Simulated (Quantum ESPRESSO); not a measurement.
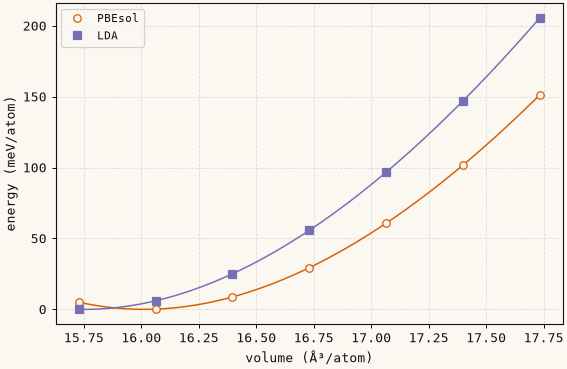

Caption: Energy against volume, with one curve for each functional, for W (space group Fm-3m).

Settings that differ: PBEsol: potentials GBRV-1.5-PBEsol; LDA: potentials GBRV-1.5-LDA.

The fitted equilibrium volumes, smallest first, are LDA 15.750, PBEsol 16.011 Å³/atom. The fitted bulk moduli, smallest first, are PBEsol 315.5, LDA 326.1 GPa.

Calculation (Quantum ESPRESSO 7.5): plane-wave DFT, no spin polarisation; energies at scaled volumes of the given cell, shape and fractions fixed, counted from the fit's minimum, third-order Birch-Murnaghan fit. All runs: no spin polarisation.

```json
{"setting": "k mesh", "value": "11×11×11"}
{"setting": "occupations", "value": "Fermi–Dirac"}
{"setting": "smearing width", "value": "0.05 eV"}
{"setting": "wave cutoff", "value": "761.9 eV"}
{"setting": "density cutoff", "value": "6095 eV"}
```

Caveats: the fit and the printed pressures may not fully agree, or the minimum may lie near the end of the range (LDA).

Wall-clock times: LDA single point (7 runs), 4.7 to 6.1 s each; PBEsol single point (7 runs), 5.1 to 6.8 s each; LDA equation of state, 37 s; PBEsol equation of state, 40 s. They ran on 2 MPI ranks of Arm Neoverse V2. This isn't a like-for-like benchmark. The hosts were shared, so the times are rough.
